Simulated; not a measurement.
Zr16S31 (charge +1): geometry relaxation (part 4 of 4)

Zr16S31 (defect cell, 47 atoms in the cell, total charge +1); DFT PBE, scalar-relativistic, plane waves, PAW, spin-polarised; cutoff 420 eV, 2×2×2 k-mesh, Gaussian smearing of 0.01 eV, collinear spins. The structure derives from a Materials Project entry. It belongs to a series of runs on one base structure; here: S vacancy (site d), charge +1, atoms relaxed at the host's cell.

**Trajectory as extended XYZ (Å, eV, eV/Å), 3 frames, from step=1 to step=3**
```
47
Lattice="-7.3704 -6.3830 6.7579 7.3704 -6.3830 -6.7579 7.3704 6.3830 6.7579" Properties=species:S:1:pos:R:3:forces:R:3 step=1 energy=-94983.79095
Zr    1.8645   -9.6080   -0.0514   -0.0179  -0.0337   0.0048
Zr    0.0744   -6.4501   -0.0810   -0.0600   0.0161  -0.0145
Zr   -1.8645   -3.2250    6.7065    0.0179  -0.0337   0.0048
Zr    3.6852   -6.4146   -0.0982    0.0000  -0.0060  -0.0124
Zr    1.9248   -3.1931   -0.0699   -0.0703   0.0554  -0.0151
Zr    1.7887   -3.0982    6.7120    0.0313  -0.0504  -0.0193
Zr   -0.0067    0.0006    0.0159   -0.0760  -0.0275   0.0085
Zr   -0.0744   -0.0671    6.6769    0.0600   0.0161  -0.0145
Zr    5.4456   -3.1931   -0.0699    0.0703   0.0554  -0.0151
Zr    5.5818   -3.0982    6.7120   -0.0313  -0.0504  -0.0193
Zr    3.6852    0.0057   -0.0268    0.0000  -0.0013   0.0269
Zr    3.6852    0.0307    6.7535    0.0000   0.0495   0.0163
Zr    8.9378   -3.3459    0.2811    0.0857   0.0412   0.0357
Zr    7.3771    0.0006    0.0159    0.0760  -0.0275   0.0085
Zr    5.8031    3.0371    7.0390   -0.0857   0.0412   0.0357
Zr   11.0556    0.3262    0.2858    0.0000  -0.0687   0.0138
S     1.9344   -5.3403    5.3782   -0.0209   0.0247   0.0538
S     7.2929    4.2021    5.3685    0.0410  -0.0122   0.0474
S     5.4361   -5.3403    5.3782    0.0209   0.0247   0.0538
S     3.6852   -2.0664    5.2846    0.0000  -0.0072   0.0500
S     3.6852   -2.1141   -1.5438    0.0000  -0.0157   0.0299
S     1.8286    1.1770    5.3658   -0.0299  -0.0413   0.0446
S    -5.5611   -5.3551    5.2704    0.0149   0.0139   0.0620
S     7.3754   -2.1327    5.2093   -0.0010   0.0092   0.0419
S     7.4479   -2.1808   -1.3894   -0.0410  -0.0122   0.0474
S     5.5418    1.1770    5.3658    0.0299  -0.0413   0.0446
S    -1.8093   -5.3551    5.2704   -0.0149   0.0139   0.0620
S     3.6852   -8.5453   -1.5349    0.0000   0.0102   0.0765
S     1.8441   -5.3183   -1.5351    0.0205  -0.0123   0.0861
S    -0.0050   -2.1327    5.2093    0.0010   0.0092   0.0419
S     5.5263   -5.3183   -1.5351   -0.0205  -0.0123   0.0861
S     1.8610   -7.4639    1.4028    0.0139   0.0127  -0.0819
S     0.1678   -4.3574    1.5668    0.0310  -0.0118  -0.0177
S     5.5094   -7.4639    1.4028   -0.0139   0.0127  -0.0819
S     3.6852   -4.2908    1.4081    0.0000  -0.0101  -0.0647
S     1.8585   -1.0808    1.4228    0.0160  -0.0137  -0.0682
S     1.8186   -1.0495    8.1879   -0.0134   0.0206  -0.0734
S     0.0077  -10.6200    1.4254    0.0176   0.0140  -0.0622
S     7.2026   -4.3574    1.5668   -0.0310  -0.0118  -0.0177
S     5.5119   -1.0808    1.4228   -0.0160  -0.0137  -0.0682
S     5.5518   -1.0495    8.1879    0.0134   0.0206  -0.0734
S    -3.6852   -4.2585    8.1868    0.0000  -0.0014  -0.0413
S     3.6852    2.1992    8.1954    0.0000  -0.0180  -0.0490
S     9.2736   -1.0955    1.4324   -0.0311   0.0136  -0.0525
S    -0.0077   -4.2371    8.1833   -0.0176   0.0140  -0.0622
S    12.8376   -1.0955    1.4324    0.0311   0.0136  -0.0525
S     3.6852   -4.0605    8.3347    0.0000   0.0313  -0.0051
47
Lattice="-7.3704 -6.3830 6.7579 7.3704 -6.3830 -6.7579 7.3704 6.3830 6.7579" Properties=species:S:1:pos:R:3:forces:R:3 step=2 energy=-94983.78386 accepted=F
Zr    1.8559   -9.6162   -0.0498   -0.0122   0.0176  -0.0133
Zr    0.0574   -6.4416   -0.0875    0.0129  -0.0740  -0.0027
Zr   -1.8559   -3.2332    6.7081    0.0122   0.0176  -0.0133
Zr    3.6852   -6.4113   -0.1052    0.0000   0.0174   0.0178
Zr    1.9057   -3.1794   -0.0768    0.0962  -0.0242   0.0091
Zr    1.8032   -3.1098    6.7106   -0.0338   0.0549  -0.0251
Zr   -0.0273   -0.0088    0.0187    0.0517   0.0544  -0.0169
Zr   -0.0574   -0.0587    6.6704   -0.0129  -0.0740  -0.0027
Zr    5.4647   -3.1794   -0.0768   -0.0962  -0.0242   0.0091
Zr    5.5672   -3.1098    6.7106    0.0338   0.0549  -0.0251
Zr    3.6852    0.0007   -0.0200    0.0000   0.0270  -0.0141
Zr    3.6852    0.0452    6.7491    0.0000  -0.1013   0.0031
Zr    8.9565   -3.3391    0.2868   -0.0547  -0.0297   0.0314
Zr    7.3977   -0.0088    0.0187   -0.0517   0.0544  -0.0169
Zr    5.7843    3.0439    7.0447    0.0547  -0.0297   0.0314
Zr   11.0556    0.3144    0.2981    0.0000   0.0267   0.0037
S     1.9431   -5.3442    5.3884    0.0063  -0.0205  -0.0488
S     7.2783    4.1994    5.3733   -0.0101   0.0138  -0.0466
S     5.4273   -5.3442    5.3884   -0.0063  -0.0205  -0.0488
S     3.6852   -2.0591    5.2930    0.0000  -0.0489  -0.0701
S     3.6852   -2.1166   -1.5363    0.0000   0.0317  -0.0605
S     1.8295    1.1834    5.3687    0.0161   0.0164  -0.0531
S    -5.5676   -5.3658    5.2927    0.0134   0.0301  -0.0947
S     7.3642   -2.1340    5.2226    0.0164  -0.0171  -0.0752
S     7.4625   -2.1836   -1.3846    0.0101   0.0138  -0.0466
S     5.5409    1.1834    5.3687   -0.0161   0.0164  -0.0531
S    -1.8028   -5.3658    5.2927   -0.0134   0.0301  -0.0947
S     3.6852   -8.5512   -1.5112    0.0000  -0.0132  -0.1136
S     1.8404   -5.3139   -1.5166   -0.0096   0.0048  -0.1190
S     0.0062   -2.1340    5.2226   -0.0164  -0.0171  -0.0752
S     5.5300   -5.3139   -1.5166    0.0096   0.0048  -0.1190
S     1.8552   -7.4579    1.3727    0.0072  -0.0055   0.1192
S     0.1602   -4.3524    1.5588   -0.0150   0.0149   0.0304
S     5.5153   -7.4579    1.3727   -0.0072  -0.0055   0.1192
S     3.6852   -4.2782    1.3738    0.0000  -0.0251   0.1192
S     1.8502   -1.0785    1.4106    0.0105  -0.0412   0.0787
S     1.8251   -1.0484    8.1654   -0.0102   0.0334   0.0981
S    -0.0011  -10.6245    1.4118    0.0106   0.0140   0.0832
S     7.2102   -4.3524    1.5588    0.0150   0.0149   0.0304
S     5.5202   -1.0785    1.4106   -0.0105  -0.0412   0.0787
S     5.5453   -1.0484    8.1654    0.0102   0.0334   0.0981
S    -3.6852   -4.2596    8.1778    0.0000  -0.0046   0.0663
S     3.6852    2.1933    8.2036    0.0000   0.0064   0.0374
S     9.2740   -1.0964    1.4412    0.0056  -0.0085   0.0444
S     0.0011   -4.2416    8.1697   -0.0106   0.0140   0.0832
S    12.8373   -1.0964    1.4412   -0.0056  -0.0085   0.0444
S     3.6852   -4.0674    8.3429    0.0000   0.0168   0.0130
47
Lattice="-7.3704 -6.3830 6.7579 7.3704 -6.3830 -6.7579 7.3704 6.3830 6.7579" Properties=species:S:1:pos:R:3:forces:R:3 step=3 energy=-94983.80040
Zr    1.8611   -9.6104   -0.0519   -0.0029  -0.0070  -0.0006
Zr    0.0671   -6.4487   -0.0850   -0.0150  -0.0025  -0.0088
Zr   -1.8611   -3.2275    6.7060    0.0029  -0.0070  -0.0006
Zr    3.6852   -6.4136   -0.1016    0.0000   0.0046  -0.0027
Zr    1.9183   -3.1874   -0.0731   -0.0087   0.0113  -0.0048
Zr    1.7937   -3.1025    6.7096    0.0065  -0.0129  -0.0119
Zr   -0.0140   -0.0015    0.0173   -0.0073   0.0027  -0.0028
Zr   -0.0671   -0.0658    6.6729    0.0150  -0.0025  -0.0088
Zr    5.4521   -3.1874   -0.0731    0.0087   0.0113  -0.0048
Zr    5.5767   -3.1025    6.7096   -0.0065  -0.0129  -0.0119
Zr    3.6852    0.0052   -0.0241    0.0000   0.0089   0.0102
Zr    3.6852    0.0336    6.7521    0.0000  -0.0084   0.0016
Zr    8.9461   -3.3436    0.2870   -0.0007  -0.0029   0.0244
Zr    7.3845   -0.0015    0.0173    0.0073   0.0027  -0.0028
Zr    5.7947    3.0393    7.0450    0.0007  -0.0029   0.0244
Zr   11.0556    0.3209    0.2928    0.0000  -0.0050   0.0163
S     1.9371   -5.3413    5.3848   -0.0025  -0.0014  -0.0017
S     7.2887    4.2006    5.3745    0.0037  -0.0020  -0.0049
S     5.4333   -5.3413    5.3848    0.0025  -0.0014  -0.0017
S     3.6852   -2.0668    5.2871    0.0000  -0.0053  -0.0024
S     3.6852   -2.1137   -1.5417    0.0000  -0.0033  -0.0062
S     1.8279    1.1773    5.3701   -0.0034   0.0016  -0.0080
S    -5.5619   -5.3564    5.2790    0.0014   0.0022  -0.0069
S     7.3720   -2.1340    5.2122    0.0000   0.0018  -0.0051
S     7.4521   -2.1824   -1.3834   -0.0037  -0.0020  -0.0049
S     5.5425    1.1773    5.3701    0.0034   0.0016  -0.0080
S    -1.8085   -5.3564    5.2790   -0.0014   0.0022  -0.0069
S     3.6852   -8.5472   -1.5259    0.0000   0.0002  -0.0091
S     1.8435   -5.3176   -1.5268    0.0018   0.0011  -0.0101
S    -0.0016   -2.1340    5.2122    0.0000   0.0018  -0.0051
S     5.5269   -5.3176   -1.5268   -0.0018   0.0011  -0.0101
S     1.8598   -7.4609    1.3893    0.0024   0.0004   0.0100
S     0.1668   -4.3567    1.5636    0.0000   0.0052  -0.0002
S     5.5106   -7.4609    1.3893   -0.0024   0.0004   0.0100
S     3.6852   -4.2878    1.3944    0.0000  -0.0035   0.0091
S     1.8572   -1.0818    1.4161    0.0054  -0.0066   0.0047
S     1.8192   -1.0477    8.1773   -0.0026   0.0083   0.0073
S     0.0062  -10.6188    1.4187    0.0040   0.0008   0.0065
S     7.2036   -4.3567    1.5636    0.0000   0.0052  -0.0002
S     5.5133   -1.0818    1.4161   -0.0054  -0.0066   0.0047
S     5.5513   -1.0477    8.1773    0.0026   0.0083   0.0073
S    -3.6852   -4.2577    8.1825    0.0000  -0.0056   0.0071
S     3.6852    2.1929    8.1993    0.0000   0.0065  -0.0012
S     9.2707   -1.0944    1.4356    0.0006   0.0016   0.0015
S    -0.0062   -4.2358    8.1766   -0.0040   0.0008   0.0065
S    12.8406   -1.0944    1.4356   -0.0006   0.0016   0.0015
S     3.6852   -4.0605    8.3369    0.0000   0.0074   0.0003
```

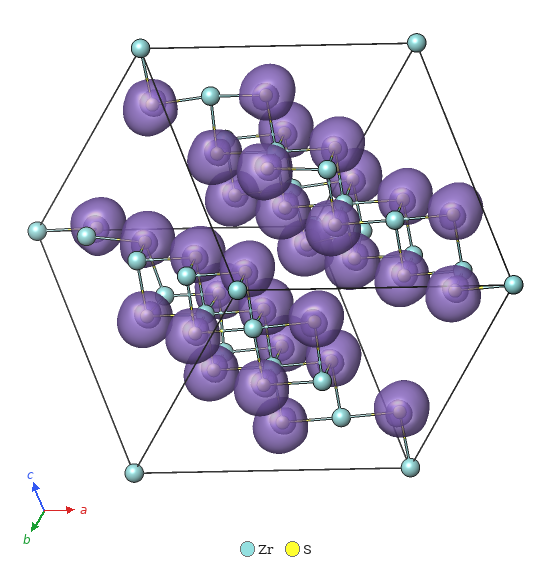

**Figure 1.** Isosurface of the ELF at 0.75 (purple), seen at an oblique angle. Core shells and regions of very low density are left out. Sticks mark near contacts. The outline is the calculation cell. Along the contacts the grid gives the following. Zr–S (2.38 Å): the ELF is about 0.45 at the midpoint. Zr–S (2.52 Å): the ELF is about 0.40 at the midpoint (a polar contact without a shared pair, in a metal). The plotted fields are those of the smooth pseudo-waves, so they aren't physical inside the PAW spheres.

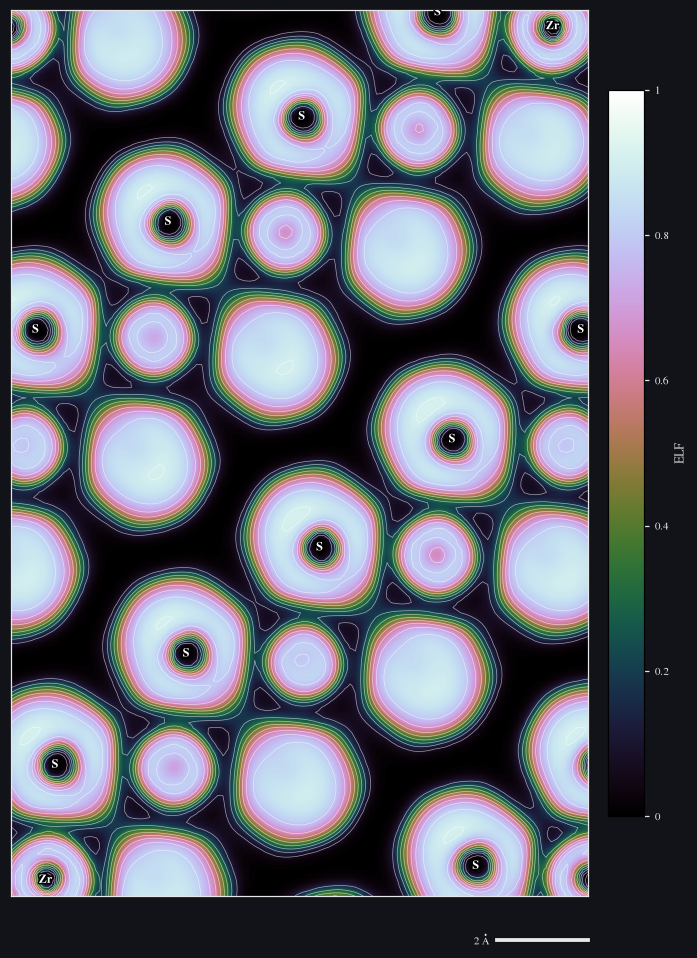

**Figure 2.** Electron localisation function on the (011) plane of the calculation cell. The section cuts through Zr and S sites. Zr–S (2.52 Å): the ELF is about 0.40 at the midpoint; a polar contact without a shared pair, in a metal. The strong features right at Zr lie inside the PAW spheres (semicore, d or f shells) and say nothing about bonding.

The run was set up as follows.

**The input**
```yaml
crystal:
  lattice:
    - [-7.37041691, -6.3829682806, 6.7579064893]
    - [7.37041691, -6.3829682806, -6.7579064893]
    - [7.37041691, 6.3829682806, 6.7579064893]
  atoms:
    - { symbol: Zr, position: [0.7488206171, 0.8791135061, 0.1226798963] }
    - { symbol: Zr, position: [0.4992645661, 0.5103037826, -0.0009487989] }
    - { symbol: Zr, position: [0.7488206171, 0.1261407208, 0.369707111] }
    - { symbol: Zr, position: [0.4952100696, 0.7524782442, 0.2427318254] }
    - { symbol: Zr, position: [0.2449524972, 0.3807053602, 0.1254050529] }
    - { symbol: Zr, position: [0.7392992844, 0.3640359136, 0.6179451309] }
    - { symbol: Zr, position: [0.001131086, -0.000496329, 0.0007235488] }
    - { symbol: Zr, position: [0.4992645661, 0.000213365, 0.4889607835] }
    - { symbol: Zr, position: [0.2449524972, 0.6195474443, 0.3642471369] }
    - { symbol: Zr, position: [0.7392992844, 0.6213541535, 0.8752633707] }
    - { symbol: Zr, position: [-0.0024270177, 0.2495545596, 0.2480184226] }
    - { symbol: Zr, position: [0.4972663295, 0.2475950302, 0.7496712994] }
    - { symbol: Zr, position: [0.2828936348, 0.8684202852, 0.6271262606], spin: 0.333 }
    - { symbol: Zr, position: [0.001131086, 0.5004075371, 0.501627415] }
    - { symbol: Zr, position: [0.2828936348, 0.1557673743, 0.9144733496], spin: 0.333 }
    - { symbol: Zr, position: [-0.0044080333, 0.7244458162, 0.7711461505], spin: 0.333 }
    - { symbol: S, position: [0.8162413564, 0.5495469191, 0.5291434003] }
    - { symbol: S, position: [0.0680363416, 0.1655735978, 0.8919463123] }
    - { symbol: S, position: [0.8162413564, 0.787097956, 0.7666944372] }
    - { symbol: S, position: [0.5528643336, 0.411867397, 0.6409969366] }
    - { symbol: S, position: [0.0513842314, 0.4156084121, 0.1357758193] }
    - { symbol: S, position: [0.3048000008, 0.031851419, 0.5210483164] }
    - { symbol: S, position: [0.8094228396, 0.042224794, 0.0126829365] }
    - { symbol: S, position: [0.5524794961, 0.6673975568, 0.8857588382] }
    - { symbol: S, position: [0.0680363416, 0.6760900293, 0.4024627438] }
    - { symbol: S, position: [0.3048000008, 0.2837516844, 0.7729485818] }
    - { symbol: S, position: [0.8094228396, 0.2967399031, 0.2671980456] }
    - { symbol: S, position: [0.5558201221, 0.9193824079, 0.1364377142] }
    - { symbol: S, position: [0.3030230249, 0.5417057633, 0.0115199821] }
    - { symbol: S, position: [0.5524794961, 0.1667206579, 0.3850819393] }
    - { symbol: S, position: [0.3030230249, 0.7915030428, 0.2613172616] }
    - { symbol: S, position: [0.688464808, 0.7109211722, 0.2300394532] }
    - { symbol: S, position: [0.4572494884, 0.3527115687, 0.1273060815] }
    - { symbol: S, position: [0.688464808, 0.9584253548, 0.4775436359] }
    - { symbol: S, position: [0.4402960642, 0.5861117591, 0.3541843051] }
    - { symbol: S, position: [0.1899336024, 0.2107398121, 0.231351613] }
    - { symbol: S, position: [0.6880108071, 0.2055859569, 0.729171383] }
    - { symbol: S, position: [0.9373625738, 0.8324240044, 0.1059803359] }
    - { symbol: S, position: [0.4572494884, 0.8299434069, 0.6045379197] }
    - { symbol: S, position: [0.1899336024, 0.4585819895, 0.4791937903] }
    - { symbol: S, position: [0.6880108071, 0.4588394242, 0.9824248502] }
    - { symbol: S, position: [0.9393042006, 0.083585797, 0.3557184036] }
    - { symbol: S, position: [0.4340842292, 0.0777262859, 0.8563579433] }
    - { symbol: S, position: [0.191791801, 0.7149268258, 0.7350889017] }
    - { symbol: S, position: [0.9373625738, 0.3313822379, 0.6049385694] }
    - { symbol: S, position: [0.191791801, 0.9567028993, 0.9768649752] }
    - { symbol: S, position: [0.9347413751, 0.5680765346, 0.8666648405] }
  host:
    lattice:
      - [3.685208455, 0.0, 0.0]
      - [-1.8426042275, 3.1914841403, 0.0]
      - [0.0, 0.0, 6.7579064893]
    atoms:
      - { symbol: Zr, position: [0.0, 0.0, 0.0] }
      - { symbol: S, position: [0.6666666667, 0.3333333333, 0.7856835549] }
      - { symbol: S, position: [0.3333333333, 0.6666666667, 0.2143164451] }
total_charge: 1
basis:
  ecutwfc: 420
  xc_grid: 2
kpoints:
  mp_grid: { grid: [2, 2, 2], shift: [0.5, 0.5, 0.5] }
hamiltonian:
  xc: pbe
scf:
  occupations: { method: gaussian, width: 0.01 }
output:
  forces: true
  stress: false
  eigenvalues: true
  populations: true
  charged_corrections:
    defect_position: [0.05950844, 0.91666667, 0.64284178]
    epsilon: [[53.0164, 0.0, 0.0], [0.0, 53.0164, 0.0], [0.0, 0.0, 3.7275]]
  write_density: true
  write_potential: true
  elf: true
  volumetric_format: npy
magnetization:
  spin_polarized: true
relax:
  adjacent_minimum: "off"
  f_tol: 0.025
  max_steps: 45
```

Run as:
```bash
dft run input.yaml --threads 4 --pin off --max-ram 10240MiB --backend cpu --events-out ev --progress --plain --runs-dir out
```

**Key numbers**

| quantity | value |
| --- | --- |
| outcome | converged |
| electrons treated | 377 |
| free energy | −94983.8004 eV |
| Fermi energy | 6.093 eV |
| gap on the k-point mesh | none (metallic) |
| net moment of the cell | −0.50 μB |
| integrated absolute moment | 0.57 μB |
| final volume | 1271.71 Å³ |
| largest force (length of the vector) at the end | 0.025 eV/Å |
| hardware | 4 threads of Arm Neoverse V2, 24 GiB of memory available, shared host |
| wall time | 9.8 min (CPU time 38 min) |
| peak memory | 5.8 GiB |

**Notes**

Warnings of the run: the exchange-correlation potential is rough where the density is thin. The cell is charged and computed with a neutralising background, so its energy and pressure depend on the cell and aren't those of a real crystal.
